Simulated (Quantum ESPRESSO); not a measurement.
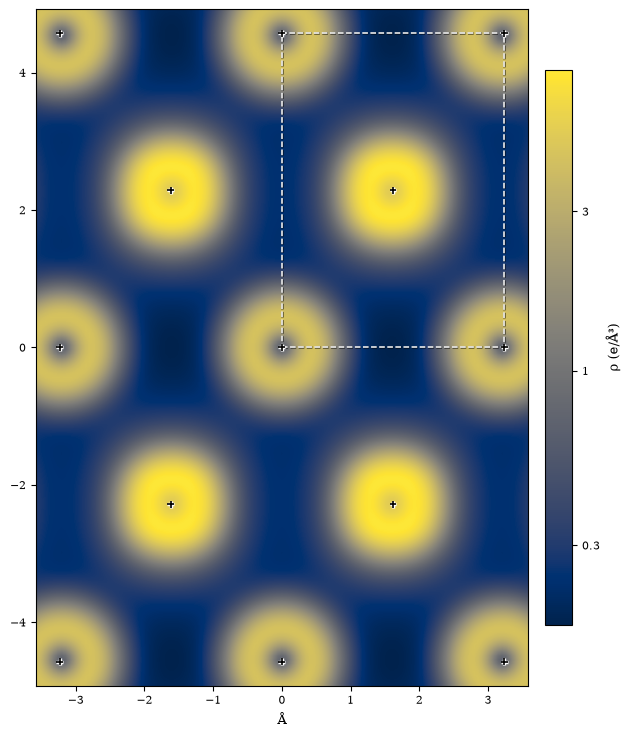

The valence pseudo-density on a plane through atoms (crosses mark nuclei in the plane).

The calculation used Kohn-Sham DFT of a periodic cell, PBE, SSSP 1.3 efficiency PBE (Quantum ESPRESSO 7.5).

Candidates:
A. HfRu, a = 3.23 Å, b = 3.23 Å, c = 3.23 Å, α = 90.00°, β = 90.00°, γ = 90.00°. Space group Pm-3m; computed pressure about 2 GPa in this cell.
B. W, a = 4.06 Å, b = 4.06 Å, c = 4.06 Å, α = 90.00°, β = 90.00°, γ = 90.00°. Space group Fm-3m; computed pressure about −5 GPa in this cell.
C. Si, a = 5.44 Å, b = 5.44 Å, c = 5.44 Å, α = 90.00°, β = 90.00°, γ = 90.00°. Space group Fd-3m; a cell that goes back to a database of computed crystals (as listed there, or changed since), not necessarily the ambient phase.

Which candidate gave the map?

Answer. Candidate A: HfRu on the (110) plane of the conventional cell, which holds Hf and Ru. Hf–Ru (2.80 Å): ρ is about 0.31 e/Å³ halfway.

Time and hardware: 3 timed runs behind this (PBE single point) took 11 to 16 s of wall time each, on one thread of Arm Neoverse V1 or Arm Neoverse V2. The hosts were shared with other jobs, which can slow a run.
